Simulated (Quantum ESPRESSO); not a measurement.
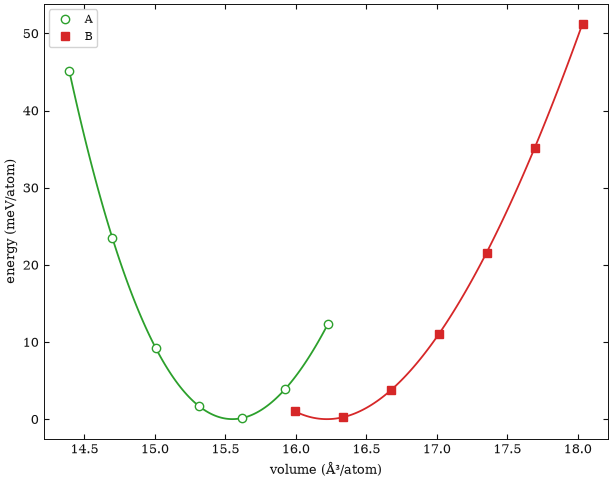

The figure compares two calculations of the energy against volume, each curve from its own zero. The first is for EuO, space group Fm-3m (No. 225).

The cell holds 2 atoms.

How it was computed, with Quantum ESPRESSO 7.5: plane-wave DFT, collinear spins; energies at scaled volumes of the given cell, shape and fractions fixed, counted from the fit's minimum, third-order Birch-Murnaghan fit. Level: PBE, collinear spin.

```csv
setting,value
k mesh,9×9×9
occupations,Fermi–Dirac
smearing width,0.05 eV
potentials,SSSP 1.3 efficiency PBE
wave cutoff,748.3 eV
density cutoff,5987 eV
```

In the second, Eu is replaced by Ce on all its sites, which gives CeO in the same structure.

Question: Which of A and B is the second calculation, and what did the change do?

Answer: A. The equilibrium volume falls from 16.22 to 15.55 Å³/atom (−4.1 %) and the bulk modulus rises from 99.8 to 145.0 GPa (+45 %).

For CeO, limits of the calculation: may lie on a higher state.

V0 and the bulk modulus come from third-order Birch–Murnaghan fits.

Cost: of two timed runs behind this (PBE equation of state; inputs of 2 atoms), the shorter took 9.2 min of wall time and the longer 12 min, on one thread of Arm Neoverse V1 or Arm Neoverse V2. Launch command: `OMP_NUM_THREADS=1 pw.x -in pw.in > pw.out`. The hosts were shared, so the times are rough.
